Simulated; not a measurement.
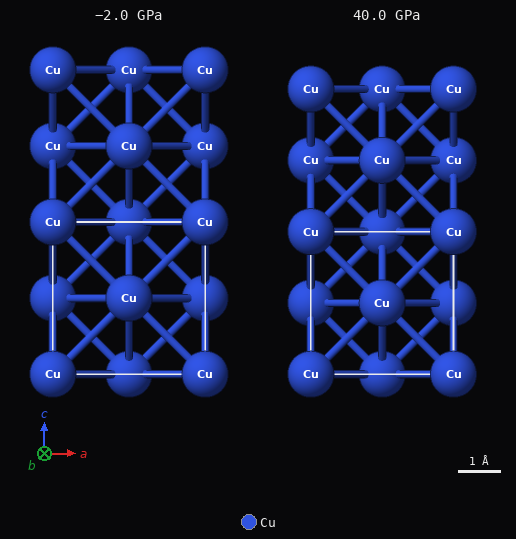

A crystal of Cu (set up in Fm-3m), relaxed (cell and atoms) at several target pressures. The picture shows the first and the last member. The picture is a ball-and-stick view of the conventional cell (4 times the calculation's cell), repeated 1 × 1 × 2 with one cell outlined, seen along the b axis. Lengths and directions refer to the drawn axes.

Computed with an electronic-structure code: DFT PBE, scalar-relativistic, plane waves, PAW. (plane-wave cutoff 420 eV; k-point mesh 20 × 20 × 20; occupations gaussian; smearing width 0.1 eV; no spin polarisation; cell and atoms relaxed; force threshold 0.008 eV/Å)

```
pressure (GPa)  volume (Å³/atom)  a (Å)
          −2.0            12.133  3.648
           0.0            11.956  3.630
           2.0            11.793  3.613
           5.0                 ?      ?
          10.0            11.250  3.557
          20.0            10.730  3.501
          40.0             9.980  3.418
```

> One row is withheld. What does the calculation give there?

Murnaghan's form V = V₀(1 + B′P/B₀)^(−1/B′), with V₀ = 11.956 Å³ from the row at zero pressure, fits the other rows with B₀ = 143 GPa and B′ = 4.57 (largest miss 0.005 Å³). At 5.0 GPa it gives 11.956 × (1 + 4.57 × 5.0/143)^(−1/4.57) = 11.574 Å³ per atom. The calculation gives 11.567 Å³/atom (a = 3.590 Å). The estimate is 0.007 Å³/atom too high. From the first member to the last: Cu–Cu 2.579 → 2.417 Å.

The whole series:

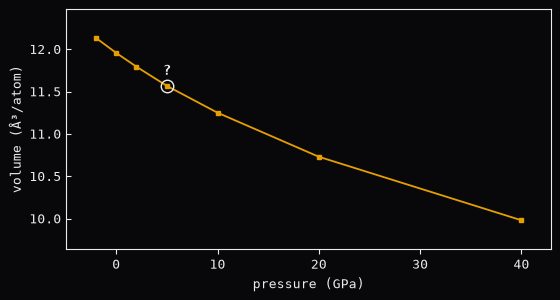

Each member starts from this one structure; whether another phase lies lower wasn't checked.

Run times: 7 of the runs behind this took 7.4 to 11 s of wall time each (median 9.8 s), on one thread of Arm Neoverse V2 or Intel Xeon 6975P-C (Granite Rapids). Of these: PBE cell relaxation, 11 s. Launch command: `dft run input.yaml --threads 1 --pin off --max-ram 2560MiB --backend cpu --events-out ev --progress --plain --runs-dir out`. The hosts were shared, so the times are rough. The program was a development build.
